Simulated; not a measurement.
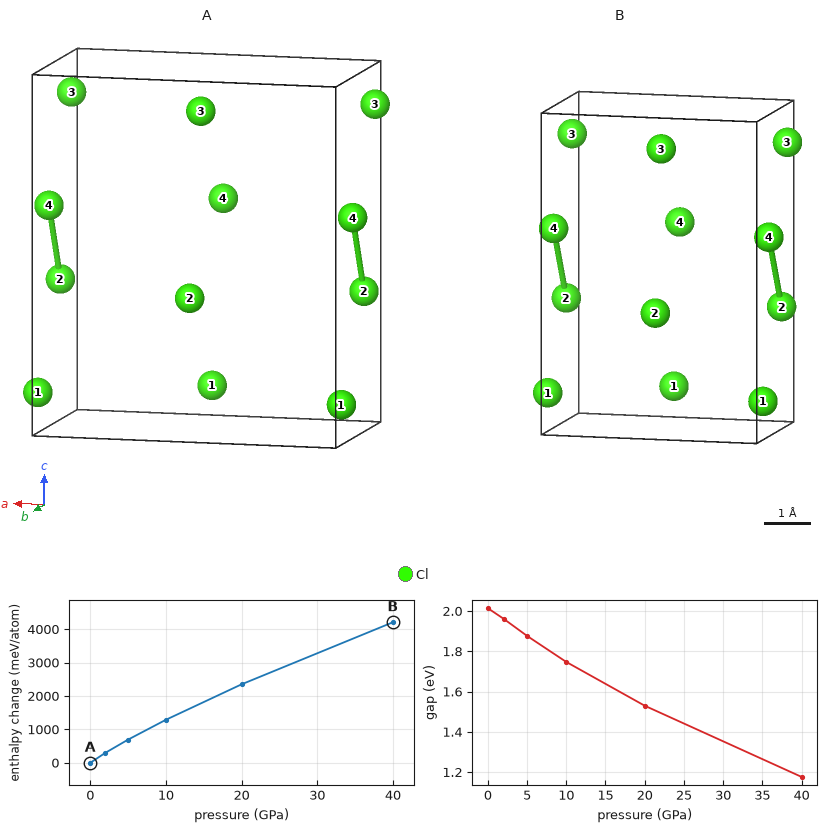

Members of a series of calculations on solid Cl (set up in Cmce), marked on the first curve. Style: ball-and-stick. Shown: the conventional cell (2 times the calculation's cell), from a free direction. Lengths and directions refer to the drawn axes.

Theory: DFT PBEsol, scalar-relativistic, plane waves, PAW. Set-up: plane-wave cutoff 420 eV; occupations gaussian; smearing width 0.02 eV; no spin polarisation. The k-mesh is chosen for each cell (8×8×4, 10×10×4).

How does the crystal respond to pressure?

Answer. The structure is relaxed at several pressures. A (pressure 0.0 GPa): enthalpy change 0.0 meV/atom, volume 26.74 Å³ per atom, gap 2.01 eV. B (pressure 40.0 GPa): enthalpy change 4210 meV/atom, volume 13.94 Å³ per atom, gap 1.18 eV. The rest compares A with B. The drawn cell changes as follows: a 6.882 → 4.879 Å (−29.1 %), b 3.880 → 3.203 Å (−17.4 %), c 8.011 → 7.135 Å (−10.9 %); the volume changes by −47.9 %. Near-neighbour distances before and after: Cl–Cl 2.033 → 2.027 Å.

Timing: 6 of the runs behind this (inputs of 4 atoms) needed 46 to 90 s of wall time each (median 58 s), on one thread of Intel Xeon Platinum 8259CL (Skylake/Cascade Lake). For example: PBEsol cell relaxation, 90 s. The hosts were shared, so the times are rough. The program was a development build.
